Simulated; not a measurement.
**Zn17O18 (cell with a defect): density, localisation and related maps**

Input

```
crystal:
  lattice:
    - [-4.845775115, 2.7977095671, 5.2139362521]
    - [0.0, -5.5954191341, 5.2139362521]
    - [4.845775115, 2.797709567, 5.2139362521]
  atoms:
    - { symbol: Zn, position: [0.7224350812, 0.3891017478, 0.3891017478] }
    - { symbol: Zn, position: [0.0557684145, 0.7224350812, 0.7224350812] }
    - { symbol: Zn, position: [0.0557684145, 0.0557684145, 0.3891017478] }
    - { symbol: Zn, position: [0.3891017478, 0.3891017478, 0.7224350812] }
    - { symbol: Zn, position: [0.7224350812, 0.7224350812, 0.0557684145] }
    - { symbol: Zn, position: [0.7224350812, 0.0557684145, 0.7224350812] }
    - { symbol: Zn, position: [0.0557684145, 0.3891017478, 0.0557684145] }
    - { symbol: Zn, position: [0.3891017478, 0.0557684145, 0.0557684145] }
    - { symbol: Zn, position: [0.4446573034, 0.4446573034, 0.11132397] }
    - { symbol: Zn, position: [0.7779906367, 0.11132397, 0.11132397] }
    - { symbol: Zn, position: [0.11132397, 0.4446573034, 0.4446573034] }
    - { symbol: Zn, position: [0.11132397, 0.7779906367, 0.11132397] }
    - { symbol: Zn, position: [0.4446573034, 0.11132397, 0.4446573034] }
    - { symbol: Zn, position: [0.7779906367, 0.4446573034, 0.7779906367] }
    - { symbol: Zn, position: [0.7779906367, 0.7779906367, 0.4446573034] }
    - { symbol: Zn, position: [0.11132397, 0.11132397, 0.7779906367] }
    - { symbol: Zn, position: [0.4446573034, 0.7779906367, 0.7779906367] }
    - { symbol: O, position: [0.5199866861, 0.8587647524, 0.5096776391], spin: 0.5 }
    - { symbol: O, position: [0.8487793633, 0.51544603, 0.51544603] }
    - { symbol: O, position: [0.1821126966, 0.8487793633, 0.8487793633] }
    - { symbol: O, position: [0.1821126966, 0.1821126966, 0.51544603] }
    - { symbol: O, position: [0.51544603, 0.51544603, 0.8487793633] }
    - { symbol: O, position: [0.8487793633, 0.8487793633, 0.1821126966] }
    - { symbol: O, position: [0.8487793633, 0.1821126966, 0.8487793633] }
    - { symbol: O, position: [0.1821126966, 0.51544603, 0.1821126966] }
    - { symbol: O, position: [0.51544603, 0.1821126966, 0.1821126966] }
    - { symbol: O, position: [0.564636797, 0.5711867422, 0.2372452118], spin: 0.5 }
    - { symbol: O, position: [0.9043349188, 0.2376682522, 0.2376682522] }
    - { symbol: O, position: [0.2358937467, 0.5666021196, 0.5723180153], spin: 0.5 }
    - { symbol: O, position: [0.233007493, 0.906459052, 0.2338030185], spin: 0.5 }
    - { symbol: O, position: [0.5710015855, 0.2376682522, 0.5710015855] }
    - { symbol: O, position: [0.9043349188, 0.5710015855, 0.9043349188] }
    - { symbol: O, position: [0.9043349188, 0.9043349188, 0.5710015855] }
    - { symbol: O, position: [0.2376682522, 0.2376682522, 0.9043349188] }
    - { symbol: O, position: [0.5710015855, 0.9043349188, 0.9043349188] }
  host:
    lattice:
      - [3.2305167433, 0.0, 0.0]
      - [-1.6152583716, 2.7977095671, 0.0]
      - [0.0, 0.0, 5.2139362521]
    atoms:
      - { symbol: Zn, position: [0.6666666667, 0.3333333333, 0.5006385768] }
      - { symbol: Zn, position: [0.3333333333, 0.6666666667, 0.0006385768] }
      - { symbol: O, position: [0.6666666667, 0.3333333333, 0.8796714232] }
      - { symbol: O, position: [0.3333333333, 0.6666666667, 0.3796714232] }
basis:
  ecutwfc: 420
  xc_grid: 2
kpoints:
  mp_grid: { grid: [2, 2, 2], shift: [0.5, 0.5, 0.5] }
hamiltonian:
  xc: pbesol
scf:
  occupations: { method: gaussian, width: 0.02 }
  lower_state_search: "off"
output:
  forces: true
  stress: false
  eigenvalues: true
  populations: true
  charged_corrections:
    defect_position: [0.38910175, 0.72243508, 0.38910175]
    epsilon: [[10.1303, 0.0, 0.0], [0.0, 10.1303, 0.0], [0.0, 0.0, 10.993]]
  write_density: true
  write_potential: true
  elf: true
  volumetric_format: npy
magnetization:
  spin_polarized: true
relax:
  adjacent_minimum: "off"
  f_tol: 0.03
  max_steps: 40
```

Command:

```sh
dft run input.yaml --threads 8 --pin off --max-ram 16384MiB --backend cpu --events-out ev --progress --plain --runs-dir out
```

The fields are those of the run's last geometry, not of the input's.

Spin-polarised.

Computed with DFT PBEsol, scalar-relativistic, plane waves, PAW.

In a PAW calculation such maps are meaningful between the atoms, not at the nuclei.

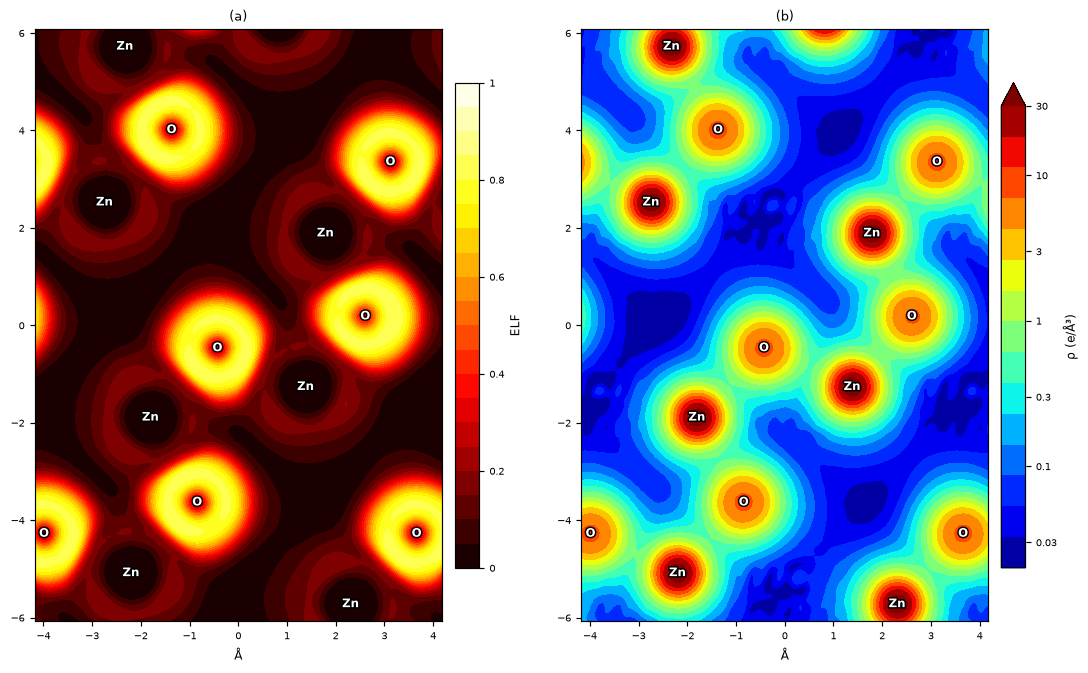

Figure 1. (a) ELF; (b) valence electron density on the (011̄) plane of the calculation cell.

**Interpret the plot.**

- Atoms in the plane: Zn and O.
- Zn–O (1.89 Å): ρ at the midpoint is about 0.72 e/Å³; the ELF peaks at about 0.80 in the valence shell of O, 0.6 Å from its nucleus, and is about 0.30 at the midpoint (no localised pair shows between them).
- Zn–O (1.96 Å): ρ at the midpoint is about 0.63 e/Å³; the ELF peaks at about 0.85 in the valence shell of O, 0.6 Å from its nucleus, and is about 0.25 at the midpoint (no shared electron pair shows on this line).
- Zn–O (1.99 Å): ρ at the midpoint is about 0.59 e/Å³; the ELF peaks at about 0.85 in the valence shell of O, 0.6 Å from its nucleus, and is about 0.25 at the midpoint (no shared electron pair shows on this line).
- The density dies away to nearly zero in the voids.

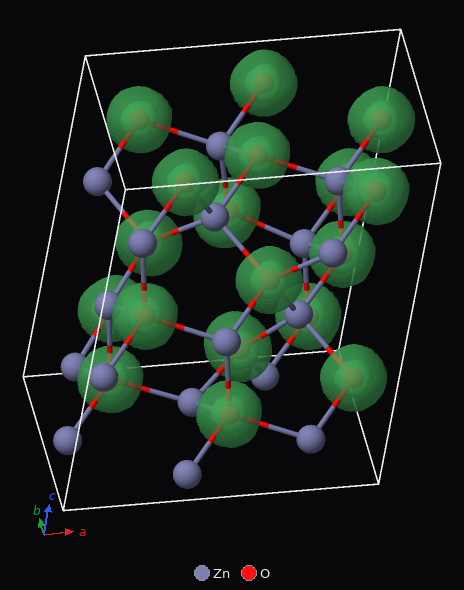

Figure 2. Isosurface of the ELF at 0.75 (green), seen at an oblique angle. Core shells and regions of very low density are left out. Sticks mark near contacts.

**Where are the electrons localised?**

At this value the surface marks out 18 regions wrapped around O (the valence shell of each), counted in one cell of 35 atoms. Regions shared between cells count once.

**Does the calculation make it a metal, or give it a gap?**

It has no gap at the Fermi level in this calculation.

Run time: a run of the PBEsol relaxation behind this (35 atoms in its input) took 2 min on 8 threads of AMD EPYC 7B13 (Zen 3), with a peak memory of 3.2 GiB. The machine was shared, so the time is rough. The program was a development build.
